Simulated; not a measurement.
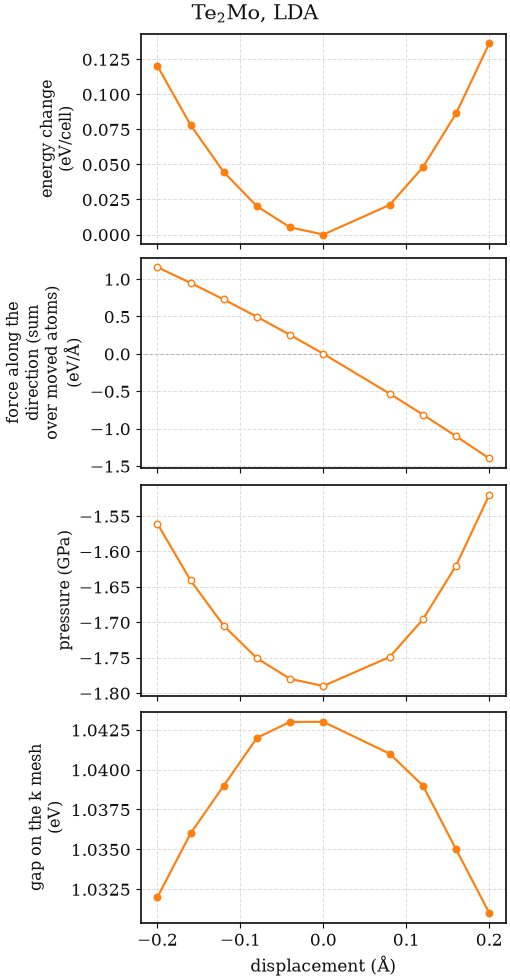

The figure shows the energy change, force along the direction (sum over moved atoms), pressure and gap on the k mesh against displacement for Te₂Mo, space group P-6m2 (No. 187).

Cell as given: a = 3.560 Å, b = 3.560 Å, c = 17.524 Å, α = 90.00°, β = 90.00°, γ = 120.00°; 3 atoms.

Computed with an electronic-structure code: one atom of a crystal moved along a line, all else fixed, by plane-wave density functional theory with PAW datasets, free energies less that of the undisturbed cell, pressure positive in compression; scalar-relativistic. Level: LDA, no spin polarisation.

wave cutoff 420 eV; k mesh 12×12×2; occupations Gaussian; smearing width 0.05 eV; k shift (0, 0, 0) (mesh steps); start as given; moved atom 1; direction (0.7071, 0.7071, 0) (Cartesian unit vector).

Tabulate the plotted points.

```tsv
displacement (Å)	energy change (eV/cell)	force along the direction (sum over moved atoms) (eV/Å)	pressure (GPa)	gap on the k mesh (eV)
-0.20	0.1202	1.16	-1.561	1.032
-0.16	0.0780	0.95	-1.641	1.036
-0.12	0.0445	0.73	-1.705	1.039
-0.08	0.0201	0.49	-1.751	1.042
-0.04	0.0051	0.25	-1.780	1.043
0.00	0.0000	0.00	-1.790	1.043
0.08	0.0211	-0.53	-1.749	1.041
0.12	0.0480	-0.81	-1.696	1.039
0.16	0.0863	-1.10	-1.620	1.035
0.20	0.1363	-1.40	-1.520	1.031
```

Limits of the calculation: reference crystal is not relaxed.

Run times: 10 of the runs behind this (LDA single point; inputs of 3 atoms) needed 8.5 to 34 s of wall time each (median 23 s), on 2 threads of Arm Neoverse V2. Launch command: `dft run input.yaml --threads 2 --pin off --max-ram 5120MiB --backend cpu --events-out ev --progress --plain --runs-dir out`. The hosts were shared, so the times are rough. The program was a development build.
